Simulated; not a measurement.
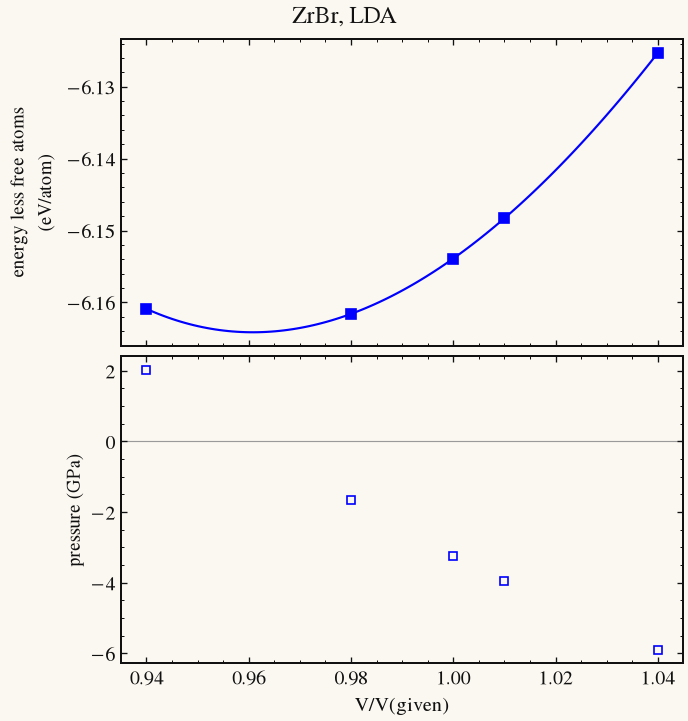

The plot gives the computed energy less free atoms and pressure against V/V(given) for ZrBr, space group R-3m (No. 166).

Structure:
```
CELL_PARAMETERS angstrom
1.75155 1.01126 9.35700
-1.75155 1.01126 9.35700
0.00000 -2.02252 9.35700
ATOMIC_POSITIONS crystal
Zr 0.20920 0.20920 0.20920
Zr 0.79080 0.79080 0.79080
Br 0.39170 0.39170 0.39170
Br 0.60830 0.60830 0.60830
```

Method: periodic Kohn-Sham DFT of a crystal at fixed atoms, scaled to the stated factor times the given cell; pressure positive in compression, energy less spherical unpolarised free atoms. Level: LDA.

| setting | value |
| --- | --- |
| method | all-electron LAPW |
| relativity | scalar |
| k mesh | 10×10×10 |
| occupations | Fermi–Dirac |
| smearing width | 0.02 eV |
| basis error target | 0.5 (meV/atom) |
| nucleus | Gaussian |

V(given) is 24.86 Å³/atom.

### Give the fitted equation-of-state parameters.

A third-order Birch–Murnaghan fit gives V0 = 23.89 Å³/atom, B0 = 89.3 GPa and B′ = 4.7.

### What does the pressure do across the range?

It falls from 2.018 GPa at V/V(given) 0.94 to −5.891 GPa at 1.04, and changes sign near 0.96.

Limits of the calculation: the atomic fractions, and in a volume scan the shape, are frozen while scaling, which makes layered, chain and framework solids too stiff.

Run times: 5 timed runs behind this (inputs of 4 atoms) needed 76 s to 2 min of wall time each (median 85 s), on one thread of Intel Xeon 6975P-C (Granite Rapids). Launch command: `dft run input.yaml --threads 1 --pin off --max-ram 4096MiB --backend cpu --events-out ev --progress --plain --runs-dir out`. The hosts were shared with other jobs. The program was a development build.
